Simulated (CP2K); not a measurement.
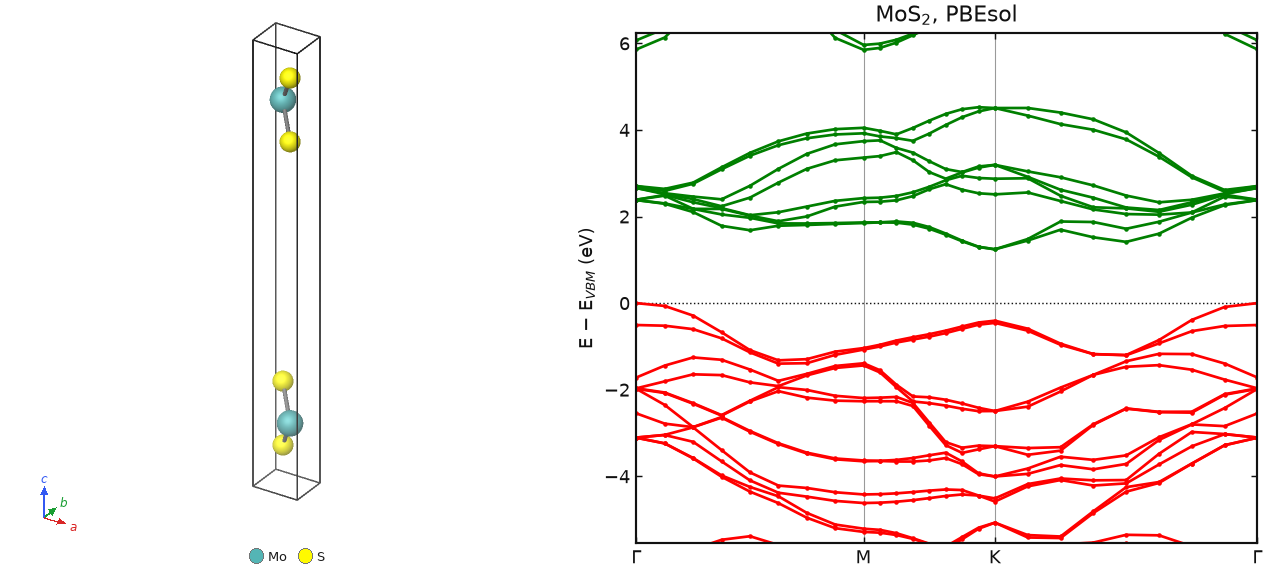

Band structure, beside the structure. Energies are counted from the top of the valence band.

System: a slab of MoS₂, 6 atoms in the cell.

```cif
data_structure
_symmetry_space_group_name_H-M 'P 1'
_symmetry_Int_Tables_number 1
_cell_length_a 3.1845
_cell_length_b 3.1845
_cell_length_c 21.6705
_cell_angle_alpha 90.000
_cell_angle_beta 90.000
_cell_angle_gamma 120.000
_cell_volume 190.32
loop_
_atom_site_label
_atom_site_type_symbol
_atom_site_fract_x
_atom_site_fract_y
_atom_site_fract_z
_atom_site_occupancy
Mo1 Mo 0.33333 0.66667 0.85116 1
Mo2 Mo 0.66667 0.33333 0.14884 1
S1 S 0.66667 0.33333 0.77963 1
S2 S 0.33333 0.66667 0.07725 1
S3 S 0.66667 0.33333 0.92275 1
S4 S 0.33333 0.66667 0.22037 1
```

Level of theory: PBEsol, GTH_POTENTIALS Mo GTH-PBE-q14, S GTH-PBE-q6; TZVP-MOLOPT-SR-GTH, TZVP-MOLOPT-GTH basis, no spin polarisation, no spin-orbit coupling, 10×10×2 k mesh, Fermi-Dirac smearing of 0.05 eV; code CP2K 2026.2.

**Is there a gap? Give its size, its kind and where the band edges lie.**

A semiconductor. The gap along this path is 1.24 eV and indirect, from the valence-band top at Γ to the conduction-band bottom at K; the smallest direct gap is 1.65 eV, at K.

**What are the direct gaps at M, Γ and K?**

The direct gaps are 2.89 eV at M, 2.38 eV at Γ and 1.65 eV at K.

The potentials were made for another functional. The basis of atomic orbitals isn't converged, which shifts gaps and empty levels. Spin-orbit coupling is left out, which matters for Mo. The spacing between the layers, which shifts such gaps, was taken as given. LDA, GGA and most meta-GGA functionals understate gaps.

Cost: the PBEsol band structure behind this (6 atoms in its input) took 36 s (wall time) on 4 MPI ranks of Arm Neoverse V2. The command was `OMP_NUM_THREADS=1 mpirun -n 4 cp2k.psmp -i mos2_bands.inp -o mos2_bands.out`. The host was shared with other jobs.
